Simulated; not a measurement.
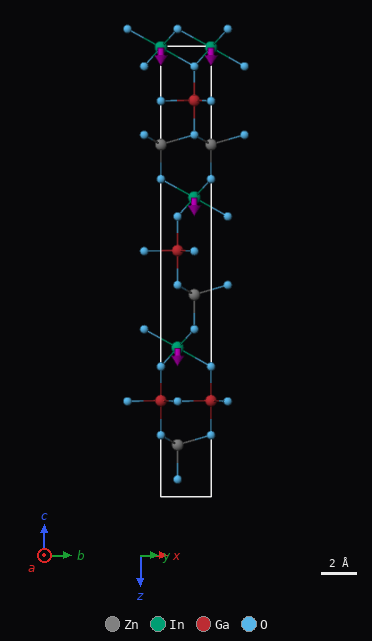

Energy scan for crystalline ZnInGaO4 (R3m), in which In2 (one in each cell of 7 atoms) is moved along Cartesian [0 0 1], all else fixed. The picture shows the reference cell. The purple arrows give the direction of positive displacement. A ball-and-stick model of the conventional cell (3 times the calculation's cell), seen along the a axis. Lengths and directions refer to the drawn axes.

The calculation used DFT PBE, scalar-relativistic, plane waves, PAW. (plane-wave cutoff 420 eV; k-point mesh 12 × 12 × 12; occupations gaussian; smearing width 0.05 eV; no spin polarisation). Energies (free energies at the smearing named) are counted from the cell as listed in its source, which wasn't relaxed.

```
Zn In Ga O
1.0
     1.68033    0.97014    8.71341
    -1.68033    0.97014    8.71341
     0.00000   -1.94027    8.71341
Zn In Ga O
1 1 1 4
Cartesian
  0.0000 0.0000 5.7086
  0.0000 0.0000 0.0724
  0.0000 0.0000 20.5732
  0.0000 0.0000 7.7151
  0.0000 0.0000 18.5951
  0.0000 0.0000 3.1817
  0.0000 0.0000 22.5747
```

**Give the energy at each point (the displacement: −0.30, −0.20, −0.10, 0.00, 0.05, 0.10, 0.15, 0.20, 0.25, 0.30 Å).**

```
displacement (Å)  energy change (meV/cell)
           −0.30                       707
           −0.20                       324
           −0.10                        84
            0.00                         0
            0.05                        18
            0.10                        75
            0.15                       173
            0.20                       309
            0.25                       482
            0.30                       692
```

Of the computed points the lowest is at the displacement 0.00 Å, 0 meV/cell. At the ends of the scan the energy is 707 meV/cell (−0.30 Å) and 692 meV/cell (0.30 Å). The curvature at zero is about 16 eV/Å². The well is nearly symmetric. The distortion keeps the space group R3m.

The computed profile:

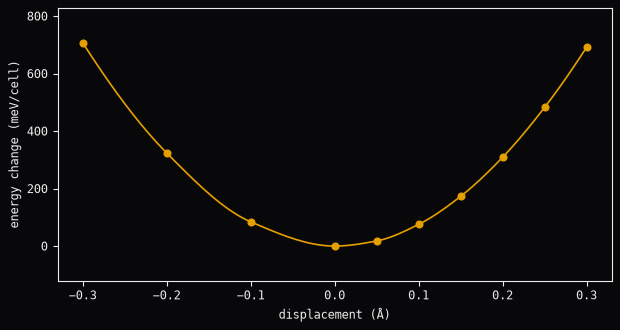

Time and hardware: 10 of the runs behind this (PBE single point; inputs of 7 atoms) needed 13 to 50 s of wall time each (median 15 s), on 2 threads of Intel Xeon 6975P-C (Granite Rapids) or Intel Xeon at 2.5 GHz (Skylake/Cascade Lake). Launch command: `dft run input.yaml --threads 2 --pin off --max-ram 5120MiB --backend cpu --events-out ev --progress --plain --runs-dir out`. The hosts were shared, and the program was a development build.
